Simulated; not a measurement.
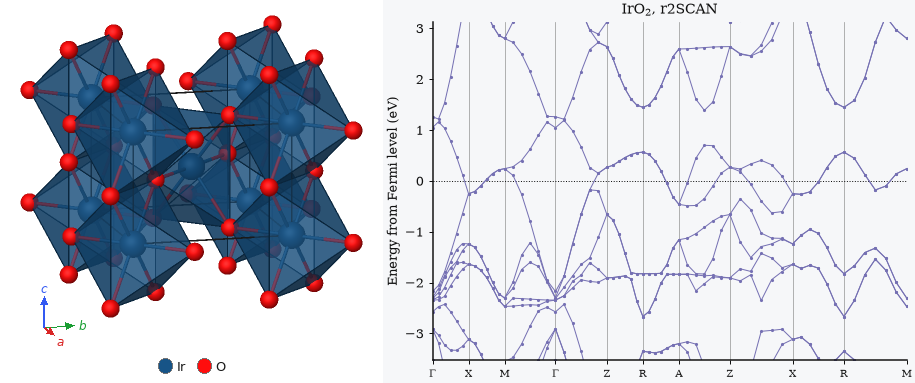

What does this figure show?

Band structure of IrO₂, space group P4_2/mnm, 6 atoms in the cell, beside the structure. Level of theory: DFT with r2SCAN, PAW plane waves, no spin polarisation, 6×6×8 k mesh. Energies are counted from the Fermi level. The path runs straight from each named point to the next. The path has few k points, so lines between them are rough.

A metal: bands cross the Fermi level along this path. The last band that the electron count would fill rises to 0.57 eV above the Fermi level at R, leaving holes there, and the next band dips to 0.46 eV below it at A, holding electrons: an overlap of 1.03 eV.

The cell is at −8 GPa in this functional. Spin-orbit coupling is left out, which matters for Ir.

Timing: the run behind this (6 atoms in its input) took 46 s of wall time on one thread (processor not recorded). The program was a development build.
